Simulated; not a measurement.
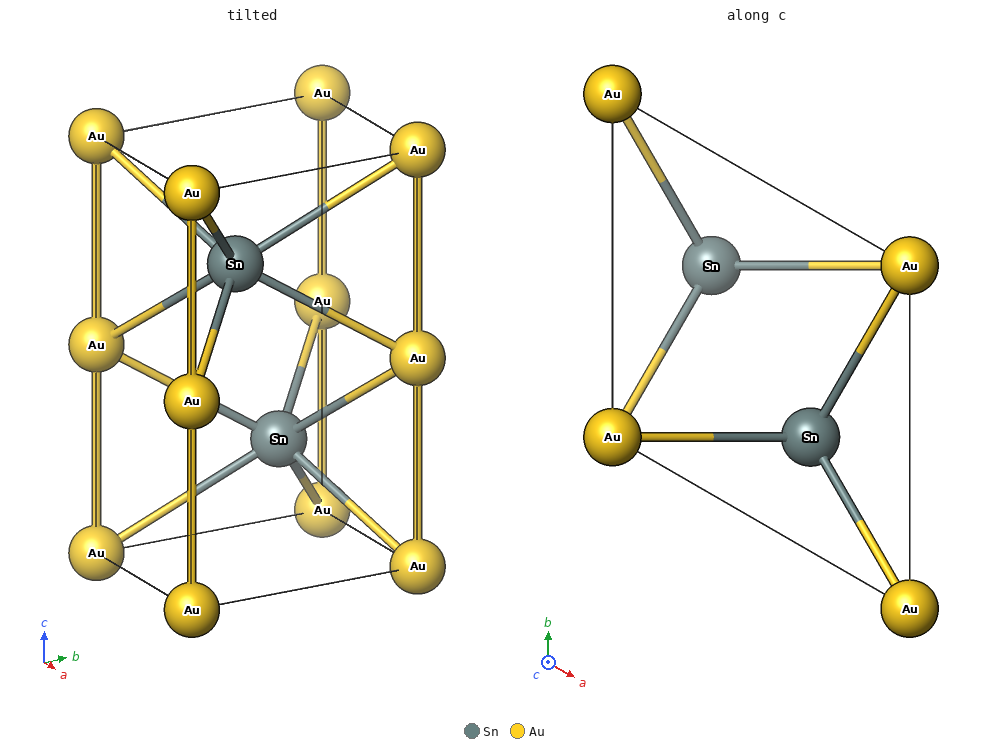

View slightly off an axis and along the c axis, drawn as a ball-and-stick model. Lines trace the edges of the conventional unit cell. Cell: a = 4.41 Å, b = 4.41 Å, c = 5.67 Å, α = 90.00°, β = 90.00°, γ = 120.00°.

The initial geometry was a structure as deposited in the Crystallography Open Database. Earlier steps of the study may have refined or changed the cell and positions. It went into a calculation with the program.

What is this?

Answer. Formula: SnAu. Its lattice is primitive hexagonal, its space group P6_3/mmc (No. 194). The structure is of the kind named nickel arsenide (NiAs) type. Cell content 2 Sn, 2 Au; Z = 2. Sn bonds to six Au at about 2.9 Å. The neighbours of Au are six Sn and two Au in a distorted cubic arrangement (about 2.9 Å to Sn, 2.8 Å to Au). The bonds build a three-dimensional framework.

Results below were computed with DFT PBE, scalar-relativistic, plane waves, PAW; the settings were an energy cutoff of 420 eV, Brillouin-zone sampling on a 12×12×8 mesh, Gaussian smearing of 0.1 eV, no spin polarisation.

What does the calculation say: metal or gapped?

Answer. No gap: in this calculation bands cross the Fermi level.

List the Bader charges.

Answer. Sn +0.66 e; Au -0.66 e.

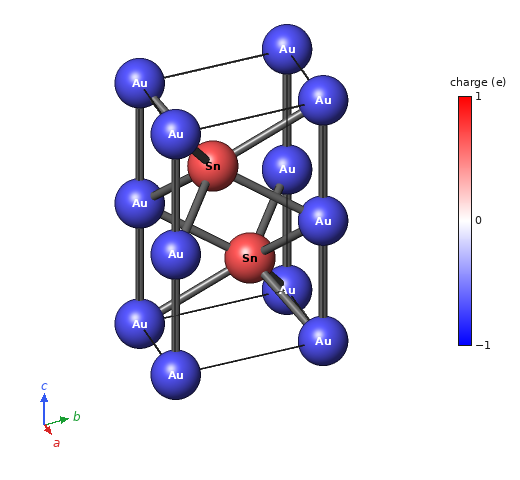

The atoms coloured by those charges. The run's cell of 4 atoms is drawn.

Do the forces and the stress vanish for this geometry?

Answer. Yes. All forces vanish to within 0.01 eV/Å. The pressure is 0.0 GPa, close to zero.

Timing: a run of the PBE single point behind this (4 atoms in its input) took 88 s on one thread of AMD EPYC 7R43 (Zen 3), with a peak memory of 0.87 GiB. Command: `dft run input.yaml --threads 1 --pin off --max-ram 2560MiB --backend cpu --events-out ev --progress --plain --runs-dir out`. The host was shared, and the program was a development build.
